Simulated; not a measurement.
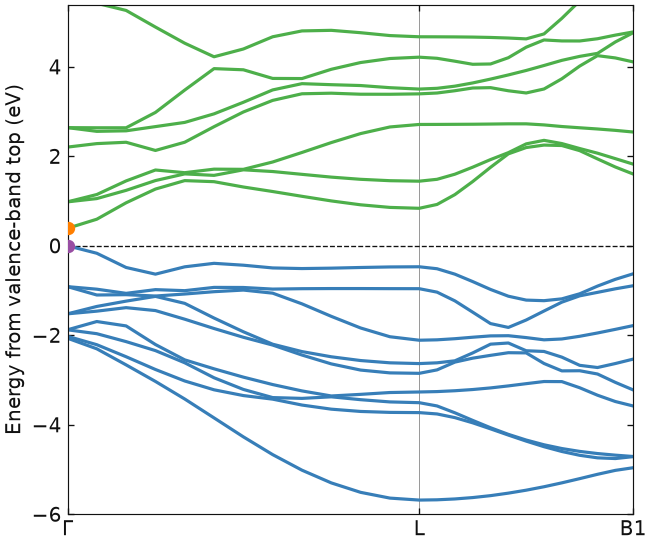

What does this figure show?

Band structure of Bi₂TeSe₂, space group R-3m (No. 166), 5 atoms in the primitive cell (a = 4.183 Å, c = 29.137 Å (hexagonal axes)). Computed with an electronic-structure code: LDA, all-electron LAPW, no spin polarisation, no spin-orbit coupling, 7×7×7 k mesh, Fermi-Dirac smearing of 0.05 eV. Energies are counted from the top of the valence band.

The material is gapped. The gap along this path is 0.39 eV and direct: both edges lie at Γ. The top valence level at Γ is a single band, not degenerate (spin aside). The top valence band spans 1.2 eV and the lowest conduction band 1.9 eV. The direct gaps are 1.31 eV at L, 2.23 eV at B1 and 0.39 eV at Γ.

Spin-orbit coupling is left out, which matters for Bi, Te and Se and can close so small a gap. In reduced coordinates of the cell that was run, L is (0.5, 0, 0) and B1 is (0.5, 0.177, −0.177).

Run time: a run of the LDA band structure behind this (5 atoms in its input) took 33 s of wall time on 4 threads of Intel Xeon at 2.7 GHz, with a peak memory of 0.96 GiB. The host was shared, and the program was a development build.
